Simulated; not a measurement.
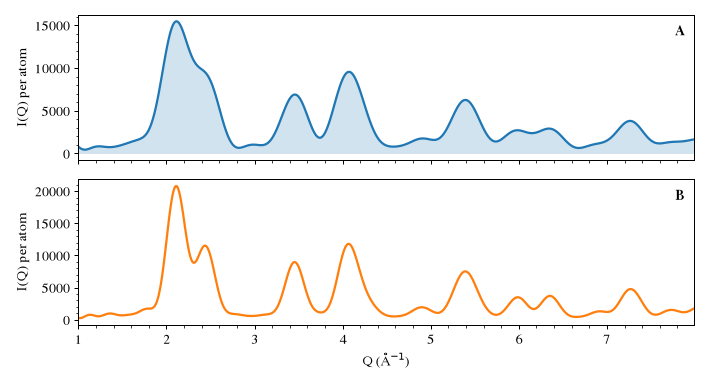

X-ray scattering of spheres cut from the crystal structure of Th (Fm-3m, a = 5.135 Å, b = 5.135 Å, c = 5.135 Å, α = 90.00°, β = 90.00°, γ = 90.00°), calculated atom by atom with the Debye equation (B = 0.5 Å², no relaxation of the surface). It is based on the input geometry of an electronic-structure calculation (not necessarily at equilibrium).

The spheres are 20 and 28 Å across. Which curve is which?

curve A: 20 Å (135 atoms); curve B: 28 Å (321 atoms). Peak widths go roughly as 2π/D, so the largest sphere has the sharpest peaks.

Index the main peaks of the largest sphere.

Q ≈ 2.11 Å⁻¹: 111; Q ≈ 2.44 Å⁻¹: 200; Q ≈ 3.45 Å⁻¹: 220; Q ≈ 4.07 Å⁻¹: 311; Q ≈ 4.90 Å⁻¹: 400; Q ≈ 5.39 Å⁻¹: 331 + 420.

The calculation behind this took 0.94 s of wall time on 4 threads (processor not recorded). The program was a development build.
